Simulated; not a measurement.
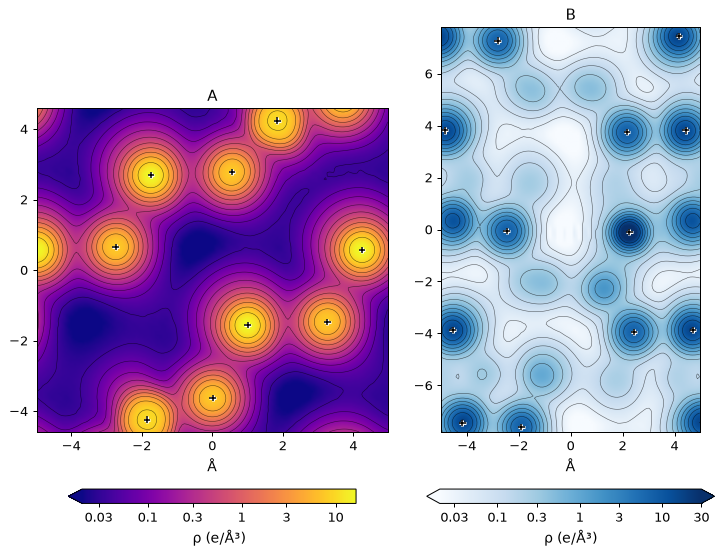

The valence charge density (pseudo) of 2 systems, each on a plane through atoms (crosses mark nuclei in the plane).

The calculation used an electronic-structure code, DFT PBE, scalar-relativistic, plane waves, PAW.

System 1: CuSn16O16 (cell charge +1, with a compensating background) (cell with a defect), the (101) plane of the calculation cell. The program warned that a starting moment wasn't kept; spin-polarised, but the moments vanished.

```xyz
33
Lattice="7.7365 0.0000 5.0662 -7.7365 0.0000 5.0662 0.0000 -7.7365 -5.0662" Properties=species:S:1:pos:R:3 pbc="T T T"
Sn    3.9307   -1.9460    6.2331
Sn   -3.9307   -5.7906    1.1669
Sn    0.0000   -1.7552    0.7637
Sn    0.0000   -2.1233    6.4754
Sn    0.0000   -5.9813    5.8300
Sn    0.0000   -5.6132    1.4092
Sn   -3.9307   -1.9460    6.2331
Sn    3.9307   -5.7906    1.1669
Sn   -1.9460   -3.8058    3.8994
Sn   -2.1233    0.0000    8.7233
Sn    1.9460   -3.8058    3.8994
Sn    1.9460   -3.9307   -1.1669
Sn    1.7552    0.0000    4.3025
Sn    2.1233    0.0000    8.7233
Sn   -1.9460   -3.9307   -1.1669
Sn   -1.7552    0.0000    4.3025
O     5.7512   -1.8758    4.8848
O    -1.8758   -5.7512    0.1815
O    -5.7512   -1.8758    4.8848
O     1.8758   -1.9853    5.2477
O     1.9853   -5.8607    4.8848
O     1.8758   -5.7512    0.1815
O    -1.8758   -1.9853    5.2477
O    -1.9853   -5.8607    4.8848
O     0.0000   -3.7459    0.0092
O     0.0000    0.0000    5.7189
O     3.8683   -3.8683    0.0000
O    -3.8683   -3.8683    0.0000
O    -3.7459    0.0000    5.0570
O     3.7459    0.0000    5.0570
O     0.0000   -3.9907    5.0755
O     0.0000    0.0000    9.4798
Cu    0.0000    0.0000    2.5331
```

System 2: TiSn15O16 (cell with a defect), the (11̄0) plane of the calculation cell. The program warned that a starting moment wasn't kept; spin-polarised.

**Which map belongs to which system?**

Panel A is system 2, TiSn15O16: the plane holds Ti, Sn and O. Ti–O (1.96 Å): ρ at the midpoint is about 0.72 e/Å³. Panel B is system 1, CuSn16O16: the plane holds Sn, O and Cu.

Run times: of two timed runs behind this (PBE relaxation; inputs of 32 to 33 atoms), the shorter took 4 min of wall time and the longer 5.8 min, on 4 threads of Intel Xeon 6975P-C (Granite Rapids). Launch command: `dft run input.yaml --threads 4 --pin off --max-ram 10240MiB --backend cpu --events-out ev --progress --plain --runs-dir out`. The hosts were shared with other jobs. The program was a development build.
